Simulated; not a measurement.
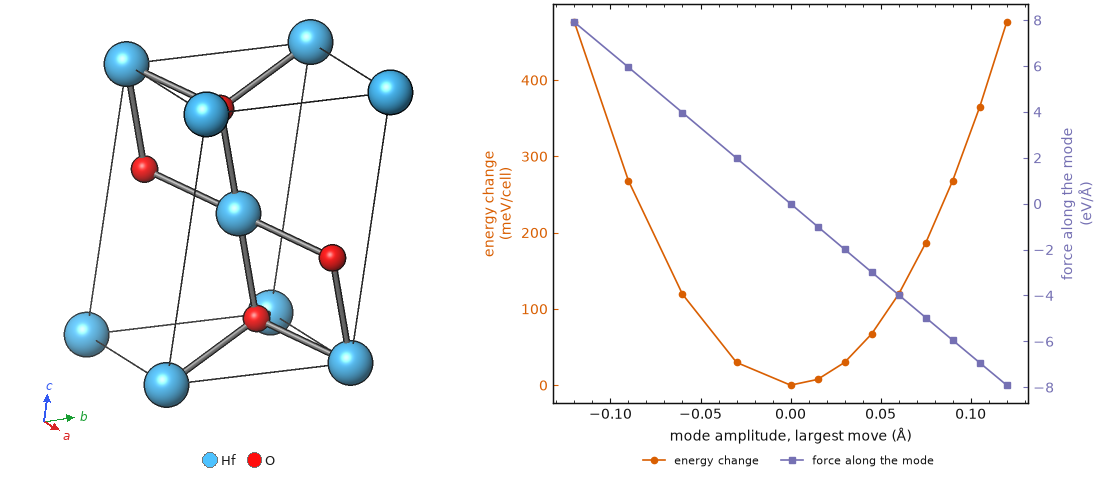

Method: a normal mode of the cell frozen into a crystal at growing amplitude, by plane-wave density functional theory with PAW datasets, free energies less that of the undisturbed cell; scalar-relativistic. Level: r2SCAN, no spin polarisation.

```json
{"setting": "wave cutoff", "value": "500 eV"}
{"setting": "k mesh", "value": "6×6×8"}
{"setting": "occupations", "value": "Gaussian"}
{"setting": "smearing width", "value": "0.05 eV"}
{"setting": "k shift", "value": "(0, 0, 0) (mesh steps)"}
{"setting": "start", "value": "relaxed"}
```

Structure:
```yaml
crystal:
  lattice:
    - [0.00000, -2.52916, -2.52916]
    - [-2.52916, 0.00000, -2.52916]
    - [2.52916, 2.52916, -5.05832]
  atoms:
    - { symbol: Hf, position: [0.50000, 0.50000, 0.50000] }
    - { symbol: Hf, position: [0.00000, 0.00000, 0.00000] }
    - { symbol: O, position: [0.12500, 0.12500, 0.62500] }
    - { symbol: O, position: [0.62500, 0.62500, 0.12500] }
    - { symbol: O, position: [0.37500, 0.37500, 0.87500] }
    - { symbol: O, position: [0.87500, 0.87500, 0.37500] }
```

Displacement pattern for amplitude 1 (x, y, z for each atom, in the order of the cell):
```
atom      x      y      z
 Hf1  -0.06  -0.06   0.06
 Hf2   0.06   0.06  -0.06
  O3   0.58   0.58  -0.58
  O4  -0.58  -0.58   0.58
  O5  -0.58  -0.58   0.58
  O6   0.58   0.58  -0.58
```

Caption: Energy change and force along the mode against mode amplitude for HfO₂, space group Fm-3m (No. 225). The cell is drawn beside the plot.

The points at mode amplitude −0.09, −0.03, 0.06 and 0.12 follow from computed ones by symmetry.

The energy rises on both sides of the starting structure, which is therefore the lowest of these points. The energy change is 475.8 meV/cell at mode amplitude −0.120 Å and 475.8 meV/cell at 0.120 Å; the lowest computed point is at mode amplitude 0.000 Å (0.0 meV/cell), and no other minimum shows. The force along the mode falls from 7.9 eV/Å at mode amplitude −0.120 Å to −7.9 eV/Å at 0.120 Å, and changes sign near 0.000 Å. The harmonic force constant k (E = k x²/2 near the start) is 66.3 eV/Å². The phonon wavenumber is 515 cm⁻¹.

Cost: 9 of the runs behind this (r2SCAN single point; inputs of 6 atoms) needed 11 to 17 s of wall time each (median 14 s), on 2 threads of virtual AMD Turin (Zen 5). Launch command: `dft run input.yaml --threads 2 --pin off --max-ram 5120MiB --backend cpu --events-out ev --progress --plain --runs-dir out`. The hosts were shared, so the times are rough. The program was a development build.
